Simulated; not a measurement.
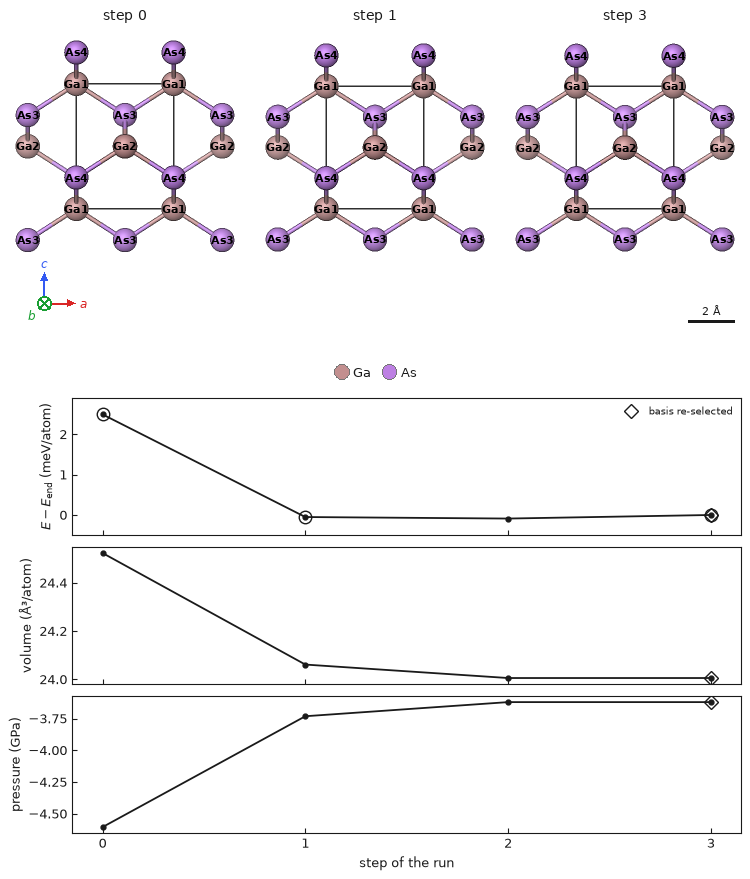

Frames of a relaxation of solid GaAs (set up in I-4m2), marked on the history of the run. A ball-and-stick model of the cell of the calculation, seen along the b axis.

Case: biaxial strain in the a-b plane of +6.0 %; c and atoms relaxed.

The calculation used DFT PBEsol, scalar-relativistic, plane waves, PAW.

Input file:
```yaml
crystal:
  lattice:
    - [2.9987149951, 2.9987149951, 0.0]
    - [-2.9987149951, 2.9987149951, 0.0]
    - [0.0, 0.0, 5.4542665193]
  atoms:
    - { symbol: Ga, position: [0.0, 0.0, 0.0] }
    - { symbol: Ga, position: [0.5, 0.5, 0.5] }
    - { symbol: As, position: [0.5, 0.0, 0.75] }
    - { symbol: As, position: [0.0, 0.5, 0.25] }
basis:
  ecutwfc: 420
kpoints:
  mp_grid: { grid: [10, 10, 6] }
hamiltonian:
  xc: pbesol
scf:
  occupations: { method: gaussian, width: 0.01 }
output:
  forces: true
  stress: true
  eigenvalues: true
relax:
  adjacent_minimum: "off"
  f_tol: 0.008
  max_steps: 40
  cell: { stress_tol: 0.015, fix: [a, b, gamma] }
```

Launched with:
```bash
dft run input.yaml --threads 1 --pin off --max-ram 2560MiB --backend cpu --events-out ev --progress --plain --runs-dir out
```

> Describe the path.

Over 2 accepted moves (3 points after the start) the energy falls by 2.5 meV per atom. All forces vanish by symmetry, so only the cell relaxes. Pressure: −4.61 GPa at the start and −3.62 GPa at the end. The SCF was repeated once at an unchanged geometry on a basis and grid sized afresh for the cell, which shifted the energy by 0.1 meV per atom at most. The atoms keep their places relative to the cell (all moves are under 0.005 Å). The drawn cell changes as follows: a = b unchanged at 4.241 Å, c 5.454 → 5.339 Å (−2.1 %); the volume changes by −2.1 %. Among the contacts that change: Ga1–As3 2.521 → 2.506 Å. The space group stays I-4m2 (No. 119). Energy changes below include the shifts from bases selected anew. From step 0 to 1: volume −1.9 %, energy −2.5 meV per atom. From step 1 to 3: volume −0.2 %, energy +0.1 meV per atom.

```csv
step,"E − E(0), meV/atom","pressure, GPa","volume, Å³/atom",note
0,0.00,-4.61,24.523,
1,-2.54,-3.73,24.061,
2,-2.58,-3.62,24.006,
3,-2.49,-3.62,24.006,"same geometry, new basis"
```

Time and hardware: the PBEsol cell relaxation behind this (4 atoms in its input) took 2 min of wall time on one thread of Arm Neoverse V1, with a peak memory of 0.48 GiB. The host was shared, so the time is rough. The program was a development build.
